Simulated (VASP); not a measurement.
# Dielectric calculation of GaBO$_{3}$ (part 1 of 2)

System: GaBO$_{3}$ (10 atoms in the cell).
Method: Kohn-Sham DFT of a periodic cell, LDA, VASP PAW LDA potentials, recommended, no spin polarisation (VASP 6.6.1).

The structure derives from an entry of the Crystallography Open Database. It belongs to a series of runs on one base structure; here: grid = ENCUT=520 k=3x3x3 EDIFF=1e-08 PREC=Accurate LREAL=False SIGMA=0.01.

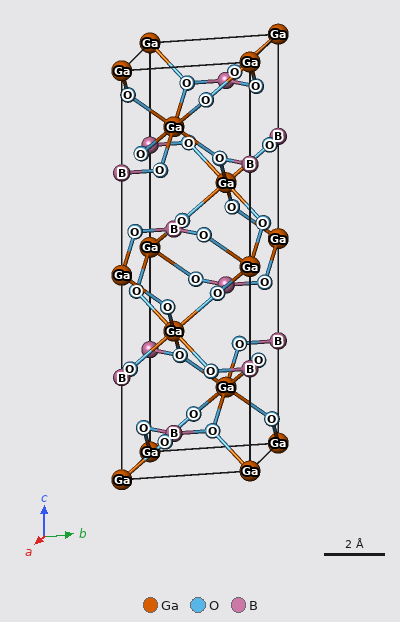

Figure 1. The structure (ball-and-stick view of the cell 3 times as large as that of the calculation, set on its symmetry axes, seen slightly off an axis). Near neighbours in the crystal (not all of them lie inside the picture): Ga has 6 O at 1.99 Å; O has 1 B at 1.38 Å and 2 Ga at 1.99 Å; B has 3 O at 1.38 Å.

INCAR:
```
PREC = Accurate
ENCUT = 520
EDIFF = 1E-8
ISMEAR = 0
SIGMA = 0.01
LREAL = False
LASPH = True
NELM = 100
ALGO = Normal
ISIF = 2
LWAVE = False
LCHARG = False
GGA = CA
LEPSILON = True
```

KPOINTS:
```
Automatic mesh
0
Gamma
  3 3 3
```

POSCAR:
```
GaBO3
1.0
    2.2829500000      1.3180617970      4.7254666667
   -2.2829500000      1.3180617970      4.7254666667
    0.0000000000     -2.6361235941      4.7254666667
Ga O B
2 6 2
Direct
    0.5000000000      0.5000000000      0.5000000000
    0.0000000000      0.0000000000      0.0000000000
    0.7500000000      0.0520100000      0.4479900000
    0.0520100000      0.4479900000      0.7500000000
    0.4479900000      0.7500000000      0.0520100000
    0.2500000000      0.9479900000      0.5520100000
    0.9479900000      0.5520100000      0.2500000000
    0.5520100000      0.2500000000      0.9479900000
    0.7500000000      0.7500000000      0.7500000000
    0.2500000000      0.2500000000      0.2500000000
```

Run on 1 thread of Intel Xeon (Granite Rapids), 192 GiB of memory available, shared host.

Run as:
```bash
cat potpaw_LDA.64/Ga_d/POTCAR potpaw_LDA.64/O/POTCAR potpaw_LDA.64/B/POTCAR > POTCAR
mpirun -np 1 vasp_std > vasp.out
```

OSZICAR:
```
N       E                     dE             d eps       ncg     rms          rms(c)
DAV:   1     0.822098364243E+03    0.82210E+03   -0.33471E+04   568   0.272E+03
DAV:   2     0.401207345451E+02   -0.78198E+03   -0.75485E+03   576   0.728E+02
DAV:   3    -0.805093276068E+02   -0.12063E+03   -0.11948E+03   560   0.221E+02
DAV:   4    -0.867727535721E+02   -0.62634E+01   -0.62384E+01   624   0.572E+01
DAV:   5    -0.869509981155E+02   -0.17824E+00   -0.17819E+00   608   0.845E+00    0.168E+01
DAV:   6    -0.790564377205E+02    0.78946E+01   -0.29265E+01   792   0.662E+01    0.538E+00
DAV:   7    -0.788687738794E+02    0.18766E+00   -0.18937E+00   576   0.859E+00    0.331E+00
DAV:   8    -0.787627832298E+02    0.10599E+00   -0.42920E-01   624   0.483E+00    0.655E-01
DAV:   9    -0.787591809722E+02    0.36023E-02   -0.20400E-01   736   0.435E+00    0.639E-01
DAV:  10    -0.787512847556E+02    0.78962E-02   -0.38324E-02   712   0.195E+00    0.823E-02
[... 120 further cycles ...]
RMM:   3    -0.587511938176E+00    0.18109E-01   -0.26626E-02   866   0.728E-01    0.669E-01
RMM:   4    -0.599890784680E+00   -0.12379E-01   -0.22968E-02   908   0.727E-01    0.810E-02
RMM:   5    -0.601157873121E+00   -0.12671E-02   -0.10606E-03   878   0.178E-01    0.151E-02
RMM:   6    -0.602048814532E+00   -0.89094E-03   -0.10322E-04   946   0.529E-02    0.595E-03
RMM:   7    -0.602052161638E+00   -0.33471E-05   -0.97290E-06   935   0.153E-02    0.954E-04
RMM:   8    -0.602082858414E+00   -0.30697E-04   -0.13153E-06   964   0.477E-03    0.345E-04
RMM:   9    -0.602091249176E+00   -0.83908E-05   -0.22150E-07   977   0.163E-03    0.157E-04
RMM:  10    -0.602087697607E+00    0.35516E-05   -0.75520E-08   986   0.709E-04    0.282E-05
RMM:  11    -0.602087322931E+00    0.37468E-06   -0.67887E-08   883   0.396E-04    0.124E-05
RMM:  12    -0.602087523171E+00   -0.20024E-06   -0.65769E-08   697   0.316E-04    0.436E-06
```

Parts of OUTCAR:
```
PREC = Accurate
   ENCUT = 520
   EDIFF = 1E-8
   ISMEAR = 0
   LREAL = False
   LASPH = True
   NELM = 100
   ISIF = 2
   GGA = CA
   LEPSILON = True

 Found      6 irreducible k-points:

 Following reciprocal coordinates:
            Coordinates               Weight
  0.000000  0.000000  0.000000      1.000000
  0.333333  0.000000 -0.000000      6.000000
  0.333333  0.333333 -0.000000      6.000000
 -0.333333  0.333333  0.000000      6.000000
  0.333333  0.333333  0.333333      2.000000
 -0.333333  0.333333  0.333333      6.000000
   k-points           NKPTS =      6   k-points in BZ     NKDIM =      6   number of bands    NBANDS=     40
   number of dos      NEDOS =    301   number of ions     NIONS =     10
   total plane-waves  NPLWV =  64000
   dimension x,y,z NGX =    40 NGY =   40 NGZ =   40
   dimension x,y,z NGXF=    80 NGYF=   80 NGZF=   80
   ions per type =               2   6   2
   NGX,Y,Z   is equivalent  to a cutoff of  12.29, 12.29, 12.29 a.u.
   NGXF,Y,Z  is equivalent  to a cutoff of  24.58, 24.58, 24.58 a.u.
 SYSTEM =  unknown system
   PREC   = accura    normal or accurate (medium, high low for compatibility)
   ISTART =      0    job   : 0-new  1-cont  2-samecut
   ICHARG =      2    charge: 1-file 2-atom 10-const
   ISPIN  =      1    spin polarized calculation?
   LNONCOLLINEAR =      F non collinear calculations
   LSORBIT =      F    spin-orbit coupling
   LASPH  =      T    aspherical Exc in radial PAW
   ENCUT  =  520.0 eV  38.22 Ry    6.18 a.u.  10.06 10.06 10.06*2*pi/ulx,y,z
   NELM   =    100;   NELMIN=  2; NELMDL= -5     # of ELM steps
   EDIFF  = 0.1E-07   stopping-criterion for ELM
   LREAL  =      F    real-space projection
   EDIFFG = 0.1E-06   stopping-criterion for IOM
   NSW    =      0    number of steps for IOM
   IBRION =     -1    ionic relax: 0-MD 1-quasi-New 2-CG
   NFREE  =      0    steps in history (QN), initial steepest desc. (CG)
   ISIF   =      2    stress and relaxation
   ISYM   =      2    0-nonsym 1-usesym 2-fastsym
   POTIM  = 0.5000    time-step for ionic-motion
   TEBEG  =    0.0;   TEEND  =   0.0 temperature during run
   PSTRESS=    0.0 pullay stress
   NELECT =      68.0000    total number of electrons
   NUPDOWN=      -1.0000    fix difference up-down
   EMIN   =  10.00;   EMAX   =-10.00  energy-range for DOS
   EFERMI =   0.00;   METHOD = LEGACY
   ISMEAR =     0;   SIGMA  =   0.01  broadening in eV -4-tet -1-fermi 0-gaus
   EFERMI_NEDOS =   21; number of points for ismear=-14 and -15
   IALGO  =     38    algorithm
   IMIX   =      4    mixing-type and parameters
     AMIX     =   0.40;   BMIX     =  1.00
     AMIX_MAG =   1.60;   BMIX_MAG =  1.00
  volume/ion in A,a.u.               =       8.53        57.57
  Fermi-wavevector in a.u.,A,eV,Ry     =   1.517872  2.868362 31.346936  2.303935
  Thomas-Fermi vector in A             =   2.627069
   LORBIT       =      0    0 simple, 1 ext, 2 COOP (PROOUT), +10 PAW based schemes
   GGA     = CA    functional components
   LHFCALC =     F    Hartree Fock is set to
   AEXX    =    0.0000 exact exchange contribution
   IVDW    =     0    specifies the selected vdW correction
   LEPSILON=     T    determine dielectric tensor
   LRPA    =     F    only Hartree local field effects (RPA)
 non-spin polarized calculation
 Gauss-broadening in eV      SIGMA  =   0.01
  energy-cutoff  :      520.00
  volume of cell :       85.32
 maximum number of plane-waves:      2327
   NGX = 21   NGY = 21   NGZ = 21

--------------------------------------- Ionic step        1  -------------------------------------------

 number of electron      68.0000008 magnetization

 E-fermi :   3.6652     XC(G=0): -12.3900     alpha+bet :-13.0575

 val. band max:        3.6177120009   @ k =   0.0000   0.0000   0.0000
 cond. band min:       7.9248248563   @ k =   0.0000   0.0000   0.0000
 fundamental gap:      4.3071128555
 Fermi energy:         3.6652466887

 k-point     1 :       0.0000    0.0000    0.0000
  band No.  band energies     occupation
      1     -16.2540      2.00000
      2     -14.7484      2.00000
      3     -13.8415      2.00000
      4     -13.8415      2.00000
      5     -13.3830      2.00000
      6     -13.3830      2.00000
      7      -9.2101      2.00000
      8      -9.2101      2.00000
      9      -9.0550      2.00000
     10      -9.0550      2.00000
     11      -8.9817      2.00000
     12      -8.8875      2.00000
     13      -8.8875      2.00000
     14      -8.8709      2.00000
     15      -8.4918      2.00000
     16      -8.4918      2.00000
     17      -3.9995      2.00000
     18      -3.3320      2.00000
     19      -3.2941      2.00000
     20      -2.6985      2.00000
     21      -2.6985      2.00000
     22      -1.0647      2.00000
     23      -1.0647      2.00000
     24      -0.1397      2.00000
     25       0.0655      2.00000
     26       1.3710      2.00000
     27       1.3710      2.00000
     28       2.2549      2.00000
     29       2.2549      2.00000
     30       2.7093      2.00000
     31       2.8786      2.00000
     32       2.8786      2.00000
     33       3.6177      2.00000
     34       3.6177      2.00000
     35       7.9248      0.00000
     36       9.7896      0.00000
     37      10.7829      0.00000
     38      13.4590      0.00000
     39      13.7706      0.00000
     40      13.7706      0.00000

 k-point     2 :       0.3333    0.0000   -0.0000
  band No.  band energies     occupation
      1     -15.7207      2.00000
      2     -14.8575      2.00000
      3     -13.9786      2.00000
      4     -13.8118      2.00000
      5     -13.7734      2.00000
      6     -13.6629      2.00000
      7      -9.0913      2.00000
      8      -9.0472      2.00000
      9      -8.9999      2.00000
     10      -8.9950      2.00000
     11      -8.9377      2.00000
     12      -8.9342      2.00000
     13      -8.9180      2.00000
     14      -8.8839      2.00000
     15      -8.7885      2.00000
     16      -8.6809      2.00000
     17      -3.7590      2.00000
     18      -3.4836      2.00000
     19      -2.9508      2.00000
     20      -1.9142      2.00000
     21      -1.9132      2.00000
     22      -1.4028      2.00000
     23      -0.6047      2.00000
     24      -0.5608      2.00000
     25       0.5717      2.00000
     26       0.8944      2.00000
     27       1.4248      2.00000
     28       1.7122      2.00000
     29       1.9481      2.00000
     30       2.3099      2.00000
     31       2.4866      2.00000
     32       2.9769      2.00000
     33       3.3194      2.00000
     34       3.4936      2.00000
     35       9.3911      0.00000
     36       9.8110      0.00000
     37      10.2190      0.00000
     38      12.7465      0.00000
     39      12.8760      0.00000
     40      14.5054      0.00000

 k-point     3 :       0.3333    0.3333   -0.0000
  band No.  band energies     occupation
      1     -15.6245      2.00000
      2     -14.8877      2.00000
      3     -14.0820      2.00000
      4     -13.8425      2.00000
      5     -13.8023      2.00000
      6     -13.6046      2.00000
      7      -9.2016      2.00000
      8      -9.0819      2.00000
      9      -8.9787      2.00000
     10      -8.9740      2.00000
     11      -8.9401      2.00000
     12      -8.9223      2.00000
     13      -8.8866      2.00000
     14      -8.8726      2.00000
     15      -8.8681      2.00000
     16      -8.5836      2.00000
     17      -4.1043      2.00000
     18      -3.0646      2.00000
     19      -2.3649      2.00000
     20      -2.0465      2.00000
     21      -1.9711      2.00000
     22      -1.3786      2.00000
     23      -0.8362      2.00000
     24       0.2413      2.00000
     25       0.2486      2.00000
     26       0.9653      2.00000
     27       1.2968      2.00000
     28       1.6545      2.00000
     29       1.6797      2.00000
     30       1.8106      2.00000
     31       2.6026      2.00000
     32       3.0069      2.00000
     33       3.0773      2.00000
     34       3.3559      2.00000
     35       9.3460      0.00000
     36      10.2884      0.00000
     37      10.8173      0.00000
     38      12.4165      0.00000
     39      12.4996      0.00000
     40      14.1164      0.00000

 k-point     4 :      -0.3333    0.3333    0.0000
  band No.  band energies     occupation
      1     -15.0557      2.00000
      2     -15.0293      2.00000
      3     -14.2762      2.00000
      4     -14.1941      2.00000
      5     -13.7539      2.00000
      6     -13.6981      2.00000
      7      -9.0961      2.00000
      8      -9.0618      2.00000
      9      -9.0229      2.00000
     10      -9.0113      2.00000
     11      -8.9278      2.00000
     12      -8.9103      2.00000
     13      -8.8953      2.00000
     14      -8.8815      2.00000
     15      -8.8089      2.00000
     16      -8.7683      2.00000
     17      -3.2058      2.00000
     18      -3.1883      2.00000
     19      -2.0741      2.00000
     20      -1.9622      2.00000
     21      -1.8474      2.00000
     22      -1.4244      2.00000
     23      -1.3383      2.00000
     24      -0.6749      2.00000
     25       0.4458      2.00000
     26       0.6258      2.00000
     27       1.1569      2.00000
     28       1.4539      2.00000
     29       1.6490      2.00000
     30       2.4571      2.00000
     31       2.7077      2.00000
     32       2.9689      2.00000
     33       3.4104      2.00000
     34       3.5525      2.00000
     35       9.9029      0.00000
     36      10.1673      0.00000
     37      10.8785      0.00000
     38      11.3476      0.00000
     39      12.8530      0.00000
     40      13.3060      0.00000
```

Timing: the VASP run behind this (10 atoms in its input) needed 3 min of wall time on one MPI rank of Intel Xeon 6975P-C (Granite Rapids). The machine was shared, so the time is rough.
